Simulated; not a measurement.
# LuSb (Fm-3m): settings compared, part 2 of 2

Earlier steps stand in the parts before.

## (3) Relaxation of cell and atoms, HSE03

Input file input.yaml:

```yaml
crystal:
  lattice:
    - [0.0, 3.0393308489, 3.0393308489]
    - [3.0393308489, 0.0, 3.0393308489]
    - [3.0393308489, 3.0393308489, 0.0]
  atoms:
    - { symbol: Lu, position: [0.0, 0.0, 0.0] }
    - { symbol: Sb, position: [0.5, 0.5, 0.5] }
hamiltonian:
  xc: { exchange: pbe, correlation: pbe, exx: { coeff: 0.25, omega: 0.3 } }
  pseudopotentials: { kind: paw }
kpoints:
  mp_grid: { grid: [4, 4, 4] }
scf:
  occupations: { method: fermi_dirac, width: 0.05 }
output:
  forces: true
  stress: true
relax:
  f_tol: 0.01
  max_steps: 40
  cell: { stress_tol: 0.05 }
```

Potentials or basis: built-in PAW.

Started as:

```bash
dft run input.yaml --threads 2 --pin off --max-ram 5632MiB --backend cpu --events-out ev --progress --plain --runs-dir out
```

The log of the run:

```text
Warning: RAYON_NUM_THREADS=2 ignored (pool sized by the plan → 2); use --threads N
Engine: dft, x86_64-unknown-linux-gnu
Pseudopotentials: kind: paw
Pseudopotential: Lu, paw, valence charge 25, recommended cutoff 420 eV (normal), Lu.paw
Pseudopotential: Sb, paw, valence charge 15, recommended cutoff 420 eV (normal), Sb.paw
Functional definition: unnamed
  parameter a_1 = 0.25
  parameter omega_1 = 0.3/angstrom
  exchange = pbe_x + (-a_1)*pbe_x_sr(omega_1) + a_1*exact_x_sr(omega_1)
  correlation = pbe_c
Crystal: 2 atoms, lattice volume = 56.152 Å³
Basis set: ecut = 420 eV, 1067 PW (Γ), exchange–correlation on 60×60×60 points (8 copies of the dense FFT grid, shifted against one another)
Bands: 24, of which v1, the nominal top of the filled ones, is band 20 counted from 1 (19 counted from 0)
Symmetry: 48 space group operations
Space group: Fm-3m (ITA 225), of the structure as read, at distance tolerance 3.8e-5 Å
k-points: 8 of 64
Non-local potential: Lu, projectors of the file, l = 0: 3, l = 1: 2, l = 2: 2, l = 3: 3
Non-local potential: Sb, projectors of the file, l = 0: 2, l = 1: 2, l = 2: 2, l = 3: 2
PAW form: soft (Blöchl's): semilocal exchange-correlation on the pseudo side does not see the compensation charge
PAW frozen core: Lu, regenerated for the run's functional, and the local potential with it (the file was generated under x = pbe(κ = 0.804, μ = 0.2195149727645171), c = pbe(β = 0.06672455060314922))
PAW frozen core: Sb, regenerated for the run's functional, and the local potential with it (the file was generated under x = pbe(κ = 0.804, μ = 0.2195149727645171), c = pbe(β = 0.06672455060314922))
PAW one-centre angular grid: Lu, 590 points (default); XC on 96 Gauss nodes
PAW one-centre angular grid: Sb, 590 points (default); XC on 64 Gauss nodes
Initial density: superposition of atomic densities (neutral atoms: chi_scale 0, normalization atom), corrected by the library's trained network
Initial wavefunctions: pseudopotential atomic-orbital guess
Functional: x = pbe(κ = 0.804, μ = 0.2195149727645171), c = pbe(β = 0.06672455060314922), warm-up for x = pbe(κ = 0.804, μ = 0.2195149727645171) + 0.25 (exact − pbe) at short range (hse, ω = 0.3 Å⁻¹), c = pbe(β = 0.06672455060314922)
SCF iter   1: F=—  HF=-21218.862836 eV  |F-HF|=—  |Δ(HF+E_count)|=         —  Δρ=1.27e-3  dr2=3.80e-4  ethr=1.77e-3  ⟨swp⟩=6.0  Hψ=771  notcnv=0
preconditioner: auto → none  [insulator: Δε(μ)=0.685 eV  Ē_g=17.390 eV  σ=0.050 eV  W_gap=1.00  n_scr=14 (ndim 8)  ℏωp=30.5 eV  f_vac=0.000  D(μ)=0.01/eV (n_scr^D=0)]
SCF iter   2: F=—  HF=-21218.863274 eV  |F-HF|=—  |Δ(HF+E_count)|=   4.38e-4  Δρ=9.69e-4  dr2=4.33e-4  ethr=9.50e-7  ⟨swp⟩=5.0  Hψ=712  notcnv=0
SCF iter   3: F=—  HF=-21218.862927 eV  |F-HF|=—  |Δ(HF+E_count)|=   3.47e-4  Δρ=4.20e-4  dr2=4.32e-5  ethr=9.50e-7  ⟨swp⟩=4.0  Hψ=517  notcnv=0
SCF iter   4: F=—  HF=-21218.862982 eV  |F-HF|=—  |Δ(HF+E_count)|=   5.49e-5  Δρ=1.40e-4  dr2=5.12e-6  ethr=1.08e-7  ⟨swp⟩=3.0  Hψ=436  notcnv=0
iter 5 solved again at ethr=3.50e-10 eV; its pass at ethr=1.28e-8 eV (dr2=1.40e-7 eV) is discarded
SCF iter   5: F=—  HF=-21218.862990 eV  |F-HF|=—  |Δ(HF+E_count)|=   8.23e-6  Δρ=2.19e-5  dr2=1.75e-7  ethr=3.50e-10  ⟨swp⟩=5.1  Hψ=955  notcnv=0
eigensolver tolerance schedule calibrated: the retry pair's looser diagonalisation under-reported the residual by θ = 0.20 (0.13/decade); ethr = c·dr2/N_el runs at the constant in force after the calibration composes with the one it found (an armed cap, an earlier calibration), c = 6.1e-2
SCF iter   6: F=—  HF=-21218.862990 eV  |F-HF|=—  |Δ(HF+E_count)|=   2.07e-8  Δρ=4.00e-6  dr2=3.83e-9  ethr=2.66e-10  ⟨swp⟩=4.2  Hψ=516  notcnv=0
SCF iter   7: F=—  HF=-21218.862990 eV  |F-HF|=—  |Δ(HF+E_count)|=  6.84e-10  Δρ=5.15e-7  dr2=1.49e-10  ethr=5.82e-12  ⟨swp⟩=4.0  Hψ=468  notcnv=0
SCF iter   8: F=-21218.862990 eV  HF=-21218.862990 eV  |F-HF|=1.46e-11  |Δ(HF+E_count)|=  2.91e-11  Δρ=1.51e-7  dr2=1.61e-11  ethr=1.00e-12  ⟨swp⟩=3.0  Hψ=385  notcnv=0
SCF 1 converged in 8 iterations: F = -21218.862990 eV  dr2 = 1.61e-11
[... 131 lines left out ...]
Frozen-core exchange: fock
SCF iter   1: F=—  HF=-21223.229861 eV  |F-HF|=—  |Δ(HF+E_count)|=         —  Δρ=3.97e-7  dr2=4.15e-11  ethr=2.45e-11  ⟨swp⟩=13.2  Hψ=688  notcnv=0
preconditioner: auto → none  [insulator: Δε(μ)=0.756 eV  Ē_g=19.828 eV  σ=0.050 eV  W_gap=1.00  n_scr=14 (ndim 8)  ℏωp=30.5 eV  f_vac=0.000  D(μ)=0.00/eV (n_scr^D=0)]
SCF iter   2: F=-21223.229861 eV  HF=-21223.229861 eV  |F-HF|=0.00e0  |Δ(HF+E_count)|=  1.09e-11  Δρ=6.90e-8  dr2=1.37e-12  ethr=1.00e-12  ⟨swp⟩=3.9  Hψ=440  notcnv=0
SCF 13 converged in 2 iterations: F = -21223.229861 eV  dr2 = 1.37e-12
  Residual-converged pass: ⟨swp⟩=5.0  Hψ=726  notcnv=0  max |occ|·‖R‖ = 9.7e-9 eV (tolerance 1.0e-8 eV)  dr2=1.45e-12  dr2_onsite=1.96e-13  max |Δocc| = 4.4e-16
hybrid outer 2: dexx = +1.143e-11 eV, tail = 3.97e-12 eV, Δε = 3.35e-5 eV (about 2.26e-6 eV left of the loop's levels)
relax step   4: F+E_penalty+E_count = -21223.22986070 eV  Δ(F+E_penalty+E_count) = -1.603e-4 eV  max|allowed force component| = 1.052e-29 eV/Å  Δτ_max = 0.0000 Å  P = -0.004 GPa  Ω = 56.496 Å³  stress off target by 3.51e-3 GPa  SCF on the basis re-selected at this cell (its energy is not comparable with the rows above)  (8 SCF iters)
basis re-selected at this cell: Δ(F+E_penalty+E_count) = -1.603e-4 eV, ΔP = -0.001 GPa vs the last step (what re-selecting the basis moved, of the pressure what is left beyond the Pulay correction that the steps carried, after the strain that the cell walked since its last selection, with what the two solves' SCF thresholds leave and, on support functions, any second-order correction that the steps lacked; it is no measure of the basis error at this ecutwfc). This SCF's stress stands 3.51e-3 GPa from its target on what of the cell is left free (relax.cell.stress_tol is 5.00e-2 GPa) and its largest allowed force component is 1.05e-29 eV/Å (relax.f_tol is 1.00e-2 eV/Å): within both
hybrid SCF converged: 2 outer / 8 inner (+0 warm-up), last move |dexx| = 1.14e-11 eV, tail = 3.97e-12 eV
Stability not checked: this state was not tested for a lower state beside it, because the functional holds exact exchange (a hybrid, or Hartree-Fock), whose exchange loop this test does not read (fock_operator; see scf.lower_state_search)
Free energy (F): -21223.229861 eV
Frozen-core exchange: fock
Harris-Foulkes:  -21223.229861 eV  (|F-HF|=0.00e0)
Internal energy: -21223.229801 eV  (E = F + TS)
E sigma→0 (E₀):  -21223.229831 eV
Entropy (-TS):   -0.000059 eV (-0.030 meV/atom)
Fermi energy:    12.279312 eV
--- Per-component energies (eV) ---
  E_band       = -257.557471
  E_kinetic    = 622.102778
  E_local      = -8567.027610  (includes V_loc(G=0)·N_el)
  E_nonlocal   = 927.613861
  E_hartree    = 3667.263800
  E_xc         = -288.933299
  E_vxc        = -285.152095  (∫ρ·V_xc dr)
  E_exx        = -140.112569  (= α·E_x^exact, valence–valence)
  E_paw        = -11873.208115  (= ΣΔE_a)
  E_vpaw       = -9.396888  (= ΣTr[D̂ρ^β])
  E_aug_tail   = 0.000036  (compensation charges beyond the density's cutoff)
  E_ewald      = -5572.603805
  E_core_change = 1.675122  (= ΣΔE_core)
  E_smearing   = -0.000059  (= −TS)
  E_closure    = -0.000000  (closes the sum)
  Σ components = -21223.229861   (vs F -21223.229861, Δ=0.00e0)
--- Forces (eV/Å), atoms counted from 1 ---
  atom   1  Lu     0.00000000    -0.00000000    -0.00000000
  atom   2  Sb     0.00000000    -0.00000000    -0.00000000
  max |Σ_I F_I| component: 9.68e-29 eV/Å
--- Stress (GPa, compression-positive) ---
       -0.003510      -0.000000      -0.000000
       -0.000000      -0.003510      -0.000000
       -0.000000      -0.000000      -0.003510
  P = ⅓ Tr σ = -0.0035 GPa (-0.035 kbar)
--- Band table (eV; the first three rows and the last of 8) ---
  k-point 0: bands = ["-47.4219", "-18.1079", "-18.1079", "-18.0750", "-18.0750", "-18.0750", "-16.7616", "-16.7616", "-16.7616", "0.7460", "4.0178", "4.0178", "4.0178", "4.0192", "4.0428", "4.0428", "4.0428", "12.9300", "12.9300", "12.9300", "13.8002", "13.8002"]
  k-point 1: bands = ["-47.4211", "-18.1290", "-18.1290", "-18.0763", "-18.0730", "-18.0730", "-16.7986", "-16.7385", "-16.7385", "1.4982", "4.0232", "4.0293", "4.0293", "4.0296", "4.0363", "4.0363", "4.0431", "9.2875", "11.0200", "11.0200", "14.4518", "14.6951"]
  k-point 2: bands = ["-47.4203", "-18.1497", "-18.1497", "-18.0779", "-18.0706", "-18.0706", "-16.8350", "-16.7161", "-16.7161", "2.6169", "4.0280", "4.0289", "4.0289", "4.0430", "4.0430", "4.0434", "4.1086", "6.8379", "10.1432", "10.1432", "15.8470", "15.9483"]
  k-point 7: bands = ["-47.4197", "-18.1339", "-18.1062", "-18.0735", "-18.0735", "-18.0670", "-16.8080", "-16.8080", "-16.7550", "2.6707", "4.0263", "4.0286", "4.0286", "4.0320", "4.0371", "4.0371", "4.0705", "9.0832", "9.0832", "9.2217", "14.9286", "15.1937"]
  guard bands above this table: 2 of the run's 24 bands, where the rule asks 3: the bands that hold charge and the lowest empty level above them stay in the table. The solve was not asked for them (output.publish_guard_bands: true or output.eigenvalues: true publishes all)
--- Relaxed structure (3 steps of the walk, 3 accepted, 1 SCFs on fresh bases) ---
  F+E_penalty+E_count = -21223.22986070 eV   max|allowed force component| = 1.052e-29 eV/Å   (the final SCF, on the basis selected at the relaxed cell)
  cell:  # Å, volume = 56.4962 Å³
    - [-2.038148813158236e-34, 3.045531225321849, 3.045531225321849]
    - [3.045531225321849, -1.5286116098686772e-34, 3.045531225321849]
    - [3.045531225321849, 3.045531225321849, -3.821529024671692e-34]
  atoms:
    - { symbol: Lu, position: [6.600719451726749e-37, -4.9505395888719785e-37, -8.25089931471059e-37] }
    - { symbol: Sb, position: [0.5, 0.5, 0.5] }
```

Wall time 40 s (2 threads of Intel Xeon Platinum 8488C (Sapphire Rapids), shared host); peak memory 0.96 GiB.

Results:

```yaml
Free_energy: -21223.2299 eV
Relaxed_volume: 28.25 Å³/atom
Relaxed_cell: a = 4.307 Å, b = 4.307 Å, c = 4.307 Å, α = 60.00°, β = 60.00°, γ = 60.00°
Space_group_after_relaxing: Fm-3m (No. 225)
Energy_gained_by_relaxing: 0.2 meV/atom
Ionic_steps: 4
Pressure_after_relaxing: 0.0 GPa
Band_gap_on_the_k_mesh: none (metal or under the smearing width)
```

The path:
```csv
step,energy change (eV),largest force (eV/Å),volume (Å³)
1,0.0000,0.0000,56.15
2,0.0001,0.0000,56.81
3,-0.0003,0.0000,56.50
4,-0.0005,0.0000,56.50
```

Final structure:
```
Lu Sb
1.0
     0.00000    3.04553    3.04553
     3.04553    0.00000    3.04553
     3.04553    3.04553    0.00000
Lu Sb
1 1
Direct
  0.00000 0.00000 0.00000
  0.50000 0.50000 0.50000
```

Levels at points of the mesh, in eV from the Fermi level:
```
             k point  band 17  band 18  band 19  band 20  band 21  band 22
  (0.00, 0.00, 0.00)    -8.24     0.65     0.65     0.65     1.52     1.52
 (0.00, 0.00, -0.50)    -8.17    -5.44    -2.14    -2.14     3.57     3.67
(0.00, -0.50, -0.50)    -8.24    -3.88    -1.25    -1.25    -0.36     1.93
```

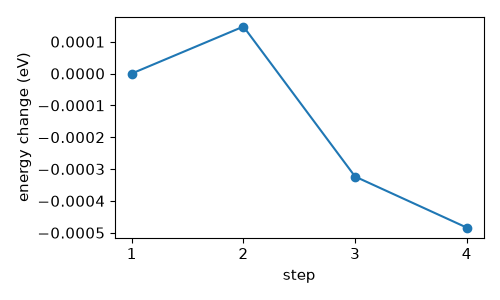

Energy along the run.

Caveat: the k mesh is coarse (spacing up to 0.45 Å⁻¹), so the values aren't converged, least of all with exact exchange; the plane-wave basis is chosen anew once the cell has moved, so the energies of steps on either side of that aren't comparable. Zero-point motion and thermal expansion aren't in these numbers.

## (4) Single point, PBE

Input file input.yaml:

```yaml
crystal:
  lattice:
    - [0.0, 3.0393308489, 3.0393308489]
    - [3.0393308489, 0.0, 3.0393308489]
    - [3.0393308489, 3.0393308489, 0.0]
  atoms:
    - { symbol: Lu, position: [0.0, 0.0, 0.0] }
    - { symbol: Sb, position: [0.5, 0.5, 0.5] }
hamiltonian:
  xc: pbe
  pseudopotentials: { kind: paw }
kpoints:
  mp_grid: { grid: [8, 8, 8] }
scf:
  occupations: { method: gaussian, width: 0.011 }
output:
  forces: true
  stress: true
  eigenvalues: true
  write_density: true
  write_potential: true
  elf: true
  volumetric_format: npy
```

Started as:

```bash
dft run input.yaml --threads 2 --pin off --max-ram 5632MiB --backend cpu --events-out ev --progress --plain --runs-dir out
```

Run time: 1.3 s. Hardware: 2 threads of Intel Xeon Platinum 8488C (Sapphire Rapids), shared host; peak memory 0.41 GiB.

It converged, with:

* Free energy: -21218.9028 eV
* Pressure: 0.5 GPa
* Band gap on the k mesh: none (metal or under the smearing width)

Levels at points of the mesh, in eV from the Fermi level:
```
             k point  band 18  band 19  band 20  band 21  band 22  band 23
  (0.00, 0.00, 0.00)     0.85     0.85     0.85     1.25     1.25     1.25
 (0.00, 0.00, -0.50)    -4.85    -1.81    -1.81     3.17     3.29     3.29
(0.00, -0.50, -0.50)    -3.30    -0.88    -0.88    -0.44     1.66     2.90
```

Axes a, b and c in the maps are those of the conventional cell.

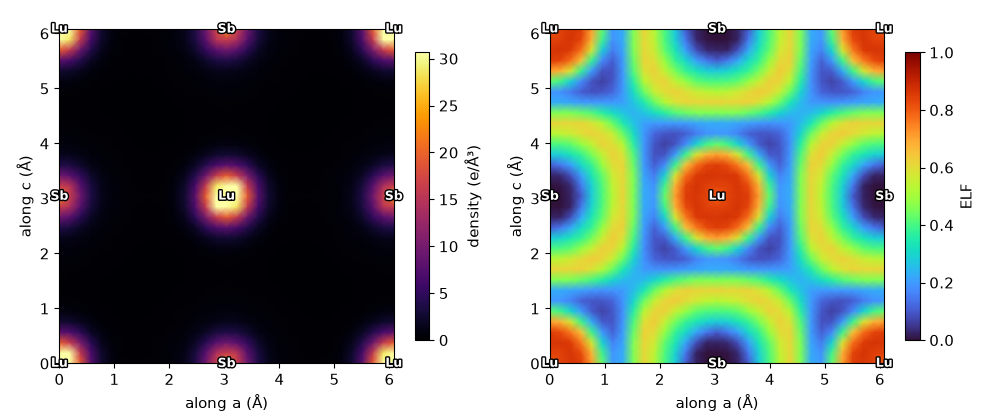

Density (left) and ELF (right) in the ac plane at y = 0.000 (fractional), which holds Lu and Sb. Only atoms in the plane are labelled; the density scale stops at 30.66 e/Å³. Both are smooth PAW fields of the valence electrons: close to the nuclei they are not physical.

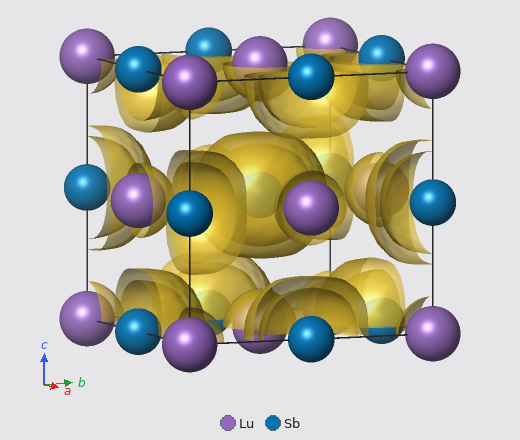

Surface of ELF = 0.56, just under the lower of the main maxima, in one cell; it is cut at the cell's faces.

Maxima of ELF: 0.64 beside Sb, off the lines to its neighbours, 1.4 Å from Sb; 0.62 on the Sb–Lu line, 1.4 Å from Sb.

Spin-orbit coupling is left out, which matters for the levels of Lu, Sb.

## (5) Overview

| task | level | cell | k mesh | smearing | mesh quality | gap on the mesh (eV) | pressure (GPa) | V0 (Å³/atom) |
| --- | --- | --- | --- | --- | --- | --- | --- | --- |
| relaxation of cell and atoms | HSEsol | relaxed | 4 × 4 × 4 | fermi-dirac 0.05 eV | coarse | none | 0.0 | 27.35 |
| relaxation of cell and atoms | HSE03 | relaxed | 4 × 4 × 4 | fermi-dirac 0.05 eV | coarse | none | 0.0 | 28.25 |
| single point | PBE | as given | 8 × 8 × 8 | gaussian 0.011 eV | not flagged | none | 0.5 | - |

Alike in all rows: potentials or basis built-in PAW; no spin polarisation; cutoff (eV) 420.

Caveats: some runs use coarse meshes; the plane-wave basis is chosen anew once the cell has moved, so the energies of steps on either side of that aren't comparable (some runs).

Absolute energies hang on the potentials; compare differences alone.
